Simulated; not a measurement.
A series of calculations on MnN

### Relaxation

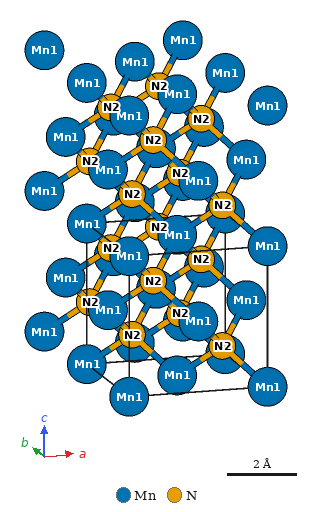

Starting structure of a crystal of MnN (set up in F-43m). The picture is a ball-and-stick view of the conventional cell (4 times the calculation's cell), repeated 1 × 2 × 2 with one cell outlined, seen slightly off an axis. Lengths and directions refer to the drawn axes.

All numbers below come from an electronic-structure code, DFT PBEsol, scalar-relativistic, plane waves, PAW.

Input
```yaml
crystal:
  lattice:
    - [0.0, 2.11546901, 2.11546901]
    - [2.11546901, 0.0, 2.11546901]
    - [2.11546901, 2.11546901, 0.0]
  atoms:
    - { symbol: Mn, position: [0.0, 0.0, 0.0] }
    - { symbol: "N", position: [0.25, 0.25, 0.25] }
basis:
  ecutwfc: 420
kpoints:
  mp_grid: { grid: [18, 18, 18] }
hamiltonian:
  xc: pbesol
scf:
  occupations: { method: gaussian, width: 0.1 }
output:
  forces: true
  stress: true
  eigenvalues: true
relax:
  adjacent_minimum: "off"
  f_tol: 0.005
  max_steps: 80
  cell: { stress_tol: 0.05 }
```

Q: Predict the outcome.

A: No atom moves by more than 0.005 Å relative to the cell. Cell: a = b = c 4.231 → 4.202 Å (−0.7 %). Volume −2.0 %. Among the contacts that change: Mn1–N2 1.832 → 1.820 Å. The space group stays F-43m (No. 216). Over 4 accepted moves (6 points after the start) the energy falls by 3.5 meV per atom. All forces vanish by symmetry, so only the cell relaxes. Pressure: −5.78 GPa at the start and 0.00 GPa at the end. The SCF was repeated twice at an unchanged geometry on a basis and grid sized afresh for the cell, which shifted the energy by 0.5 meV per atom at most.

Step by step:

```tsv
step	E − E(0), meV/atom	pressure, GPa	volume, Å³/atom	note
0	0.00	-5.78	9.467	
1	-3.05	-2.70	9.365	
2	-4.06	0.09	9.277	
3	-4.06	0.00	9.280	
4	-3.52	-0.10	9.280	same geometry, new basis
5	-3.54	0.00	9.277	
6	-3.51	0.00	9.277	same geometry, new basis
```

### Relaxation

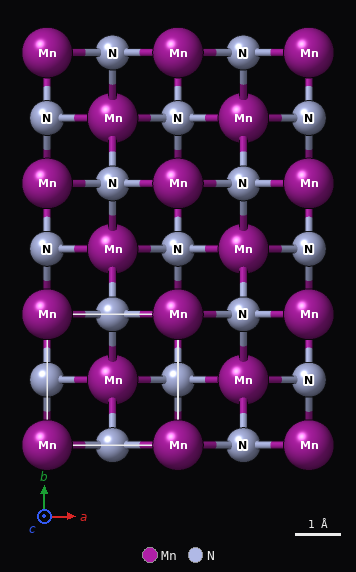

Crystalline MnN (set up in I-4m2), before the relaxation. A ball-and-stick model of the cell of the calculation, repeated 2 × 3 × 1 with one cell outlined, seen along the c axis.

Case: uniaxial strain along c of +3.0 %; a, b and atoms relaxed.

Level of theory: DFT PBEsol, scalar-relativistic, plane waves, PAW.

The input:
```yaml
crystal:
  lattice:
    - [2.0854158901, 2.0854158901, 0.0]
    - [-2.0854158901, 2.0854158901, 0.0]
    - [0.0, 0.0, 4.3284198826]
  atoms:
    - { symbol: Mn, position: [0.0, 0.0, 0.0] }
    - { symbol: Mn, position: [0.5, 0.5, 0.5] }
    - { symbol: "N", position: [0.5, 0.0, 0.75] }
    - { symbol: "N", position: [0.0, 0.5, 0.25] }
basis:
  ecutwfc: 420
kpoints:
  mp_grid: { grid: [14, 14, 10] }
hamiltonian:
  xc: pbesol
scf:
  occupations: { method: gaussian, width: 0.1 }
output:
  forces: true
  stress: true
  eigenvalues: true
relax:
  adjacent_minimum: "off"
  f_tol: 0.008
  max_steps: 40
  cell: { stress_tol: 0.05, fix: [c, angles] }
```

Predict the outcome.

The energy falls by 1.1 meV per atom in 2 accepted moves (3 points after the start). All forces vanish by symmetry, so only the cell relaxes. Pressure: −4.33 GPa at the start and −1.16 GPa at the end. At 1 point the geometry stayed and the basis and grid were re-selected for the new cell (energy shift of 0.3 meV per atom at most each time). No atom moves by more than 0.005 Å relative to the cell. Cell: a = b 2.949 → 2.933 Å (−0.6 %), c unchanged at 4.328 Å. Volume −1.1 %. Among the contacts that change: Mn1–N3 1.829 → 1.822 Å.

History of the run:

```
step  E − E(0), meV/atom  pressure, GPa  volume, Å³/atom                      note
   0                0.00          -4.33            9.412                          
   1               -1.02          -2.69            9.358                          
   2               -1.44          -1.10            9.306                          
   3               -1.12          -1.16            9.306  same geometry, new basis
```

### Series

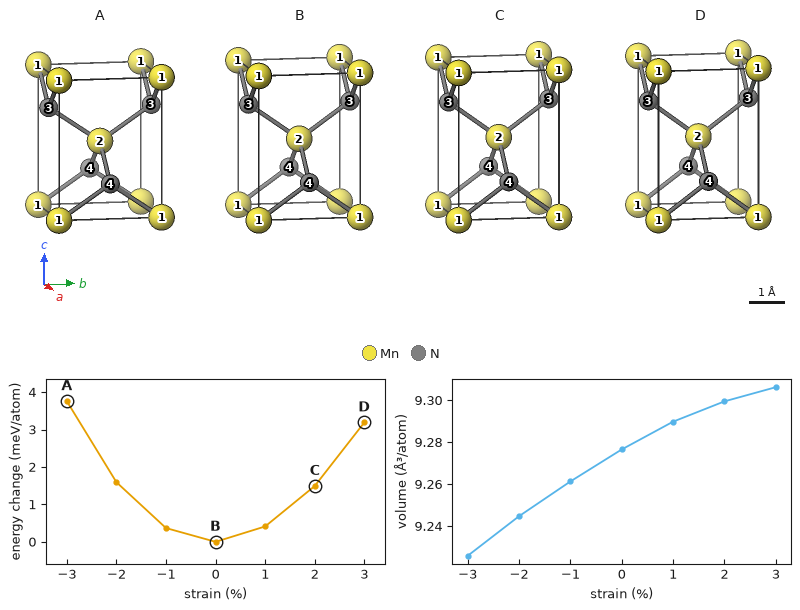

Members of a series of calculations on crystalline MnN (set up in F-43m), marked on the first curve. A ball-and-stick model of the cell of the calculation, seen slightly off an axis.

These are results of DFT PBEsol, scalar-relativistic, plane waves, PAW, not measurements. Set-up: plane-wave cutoff 420 eV; k-point mesh 14 × 14 × 10; occupations gaussian; smearing width 0.1 eV; no spin polarisation.

Q: Which kind of strain is it, and how does the structure respond?

A: Uniaxial strain along c; a, b and atoms relaxed. A (strain −3.0 %): energy change 3.8 meV/atom, volume 9.23 Å³ per atom. B (strain 0.0 %): energy change 0.0 meV/atom, volume 9.28 Å³ per atom. C (strain 2.0 %): energy change 1.5 meV/atom, volume 9.30 Å³ per atom. D (strain 3.0 %): energy change 3.2 meV/atom, volume 9.31 Å³ per atom. The rest compares A with D. Cell: a = b 3.009 → 2.933 Å (−2.5 %), c 4.076 → 4.328 Å (+6.2 %). Volume +0.9 %. Among the bonded contacts that change: Mn–N 1.817 → 1.822 Å.

Wall time of the runs, where recorded: PBEsol single point (4 atoms), 9.6 s on one thread; PBEsol cell relaxation (7 runs, 2 to 4 atoms), 13 to 98 s each on 1 to 2 threads. They ran on AMD EPYC 9R14 (Zen 4), where recorded. Each time covers all that its run computed. Some hosts were shared, and the program was a development build.
